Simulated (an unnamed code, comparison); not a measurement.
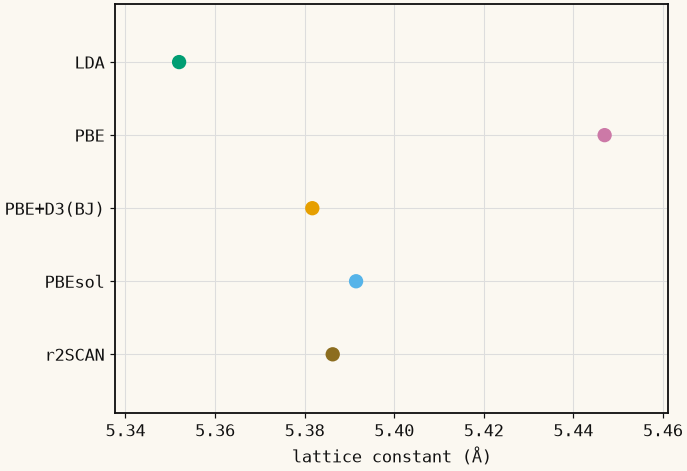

The plot gives the lattice constant a (Fm-3m, standard setting) of NiSi₂ (cubic Fm-3m), space group Fm-3m (No. 225) by several levels of theory; the measured value is left out.

Method: density functional and related methods for the ideal system with static nuclei, beside a published experiment (unnamed code).

The measurement: diffraction, literature.

Settings: LDA: 420 eV, k mesh 14×14×14, own relaxed cell; PBE: 420 eV, k mesh 14×14×14, own relaxed cell; PBE+D3(BJ): 420 eV, k mesh 14×14×14, own relaxed cell; PBEsol: 420 eV, k mesh 14×14×14, own relaxed cell; r2SCAN: 500 eV, k mesh 14×14×14, own relaxed cell.

**Where does the measured value lie?**

The measured value is 5.406 Å. Nearest: PBEsol. From nearest to farthest: PBEsol 5.391 (−0.3 %); r2SCAN 5.386 (−0.4 %); PBE+D3(BJ) 5.382 (−0.4 %); PBE 5.447 (+0.8 %); LDA 5.352 (−1.0 %) (values in Å). The measurement lies within the span of the levels: LDA falls short and PBE overshoots, the usual pattern of over- and underbinding.

Keep in mind: measured value quoted from an earlier experiment; about the measurement: literature experimental value used as calculation input; about the measurement and the calculation: same cubic lattice parameter of the same fluorite-type phase; measured by diffraction (literature value), computed for static nuclei; runs made as convergence tests (coarser mesh, lower cutoff, thinner slab) are left out here.

Notes kept with the whole set of runs made for this paper; some concern runs or levels that aren't shown here:
- Warning in the output of PBE, cutoff lowered to 240 eV probe on 6×6×6, PBE, cutoff lowered to 240 eV relax on 14×14×14, PBE, cutoff lowered to 240 eV tightm on 14×14×14: Warning: basis.ecutwfc = 240 eV is below the records' recommended 420 eV, and the density's cutoff is lower with it unless basis.ecutrho_ratio is high enough to keep the records' density cutoff: compare with a run at a higher cutoff
- The levels marked 'coarse k mesh' or 'cutoff lowered' are unconverged on purpose, to show what the saving costs.
- The runs used are flagged as follows: the cutoff lies below the one recommended for the datasets (PBE, cutoff lowered to 240 eV probe on 6×6×6, PBE, cutoff lowered to 240 eV relax on 14×14×14, PBE, cutoff lowered to 240 eV tightm on 14×14×14).
- The levels differ in their occupations: smearing of 0.15 eV for PBE, coarse k mesh, PBE, cutoff lowered to 240 eV, PBE; smearing of 0.1 eV for LDA, PBE+D3(BJ), PBEsol, r2SCAN.

Wall-clock times with 3 atoms in the input, where recorded: PBE single point (2 runs), 2.1 to 2.5 s each on one thread; PBE cell relaxation (5 runs), 7.3 s to 2.5 min each on 1 to 2 threads; LDA cell relaxation, 41 s on one thread; PBEsol cell relaxation, 45 s on one thread; PBE+D3(BJ) cell relaxation, 46 s on one thread; r2SCAN cell relaxation, 97 s on one thread. They ran on AMD EPYC (Zen 3), where recorded. Launch command of the longest: `dft run input.yaml --threads 1 --pin off --max-ram 2560MiB --backend cpu --events-out ev --progress --plain --runs-dir out`. The times give a sense of scale, and aren't a controlled comparison. Some hosts were shared with other jobs. The unnamed code was a development build.
